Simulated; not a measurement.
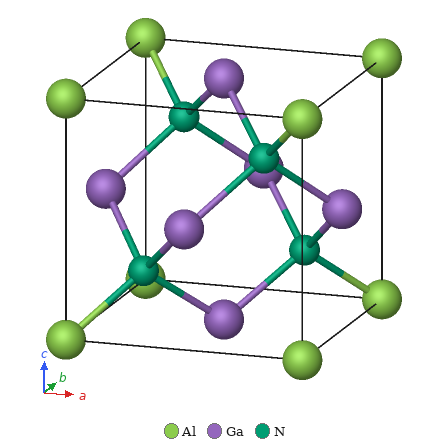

System: AlGa₃N₄, space group P-43m (No. 215). The picture shows the cell.

Input file:
```
crystal:
  lattice:
    - [4.4269993723, 0.0, 0.0]
    - [0.0, 4.4269993723, 0.0]
    - [0.0, 0.0, 4.4269993723]
  atoms:
    - { symbol: Al, position: [0.0, 0.0, 0.0] }
    - { symbol: Ga, position: [0.5, 0.5, 0.0] }
    - { symbol: Ga, position: [0.5, 0.0, 0.5] }
    - { symbol: Ga, position: [0.0, 0.5, 0.5] }
    - { symbol: "N", position: [0.7548272205, 0.7548272205, 0.2451727795] }
    - { symbol: "N", position: [0.7548272205, 0.2451727795, 0.7548272205] }
    - { symbol: "N", position: [0.2451727795, 0.7548272205, 0.7548272205] }
    - { symbol: "N", position: [0.2451727795, 0.2451727795, 0.2451727795] }
basis:
  ecutwfc: 420
kpoints:
  mp_grid: { grid: [6, 6, 6] }
hamiltonian:
  xc: lda
scf:
  occupations: { method: fixed }
output:
  forces: true
  stress: true
  eigenvalues: true
  polarization: {}
elastic:
  mode: relaxed_ion
  stencil: two_point
```

Command:
```bash
dft run input.yaml --threads 2 --pin off --max-ram 7168MiB --backend cpu --events-out ev --progress --plain --runs-dir out
```

Computed with an electronic-structure code: proper piezoelectric stress tensor of an insulator from Berry phases at small strains, Voigt columns xx yy zz yz xz xy, Cartesian axes of the cell vectors; plane waves with PAW datasets, Γ-centred k mesh. Level: LDA, no spin polarisation.

wave cutoff 420 eV; k mesh 6×6×6; occupations fixed; pressure 0 GPa; ions relaxed; strain amplitude 0.002.

Describe the result: the piezoelectric tensor e in Voigt notation.

The largest components, equal in size at 0.472 C/m², are e14, e25 and e36. Three components exceed 1 % of the largest: e14 = 0.472, e25 = 0.472, e36 = 0.472 C/m².

```json
{"": "x", "xx": "0.000", "yy": "0.000", "zz": "0.000", "yz": "0.472", "xz": "0.000", "xy": "0.000"}
{"": "y", "xx": "0.000", "yy": "0.000", "zz": "0.000", "yz": "0.000", "xz": "0.472", "xy": "0.000"}
{"": "z", "xx": "0.000", "yy": "0.000", "zz": "0.000", "yz": "0.000", "xz": "0.000", "xy": "0.472"}
```

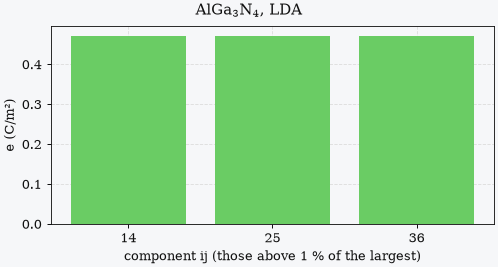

A run of the LDA elastic-constant calculation behind this (8 atoms in its input) took 5.8 min on 2 threads of Intel Xeon at 2.5 GHz (Skylake/Cascade Lake), with a peak memory of 0.6 GiB. The host was shared, and the program was a development build.
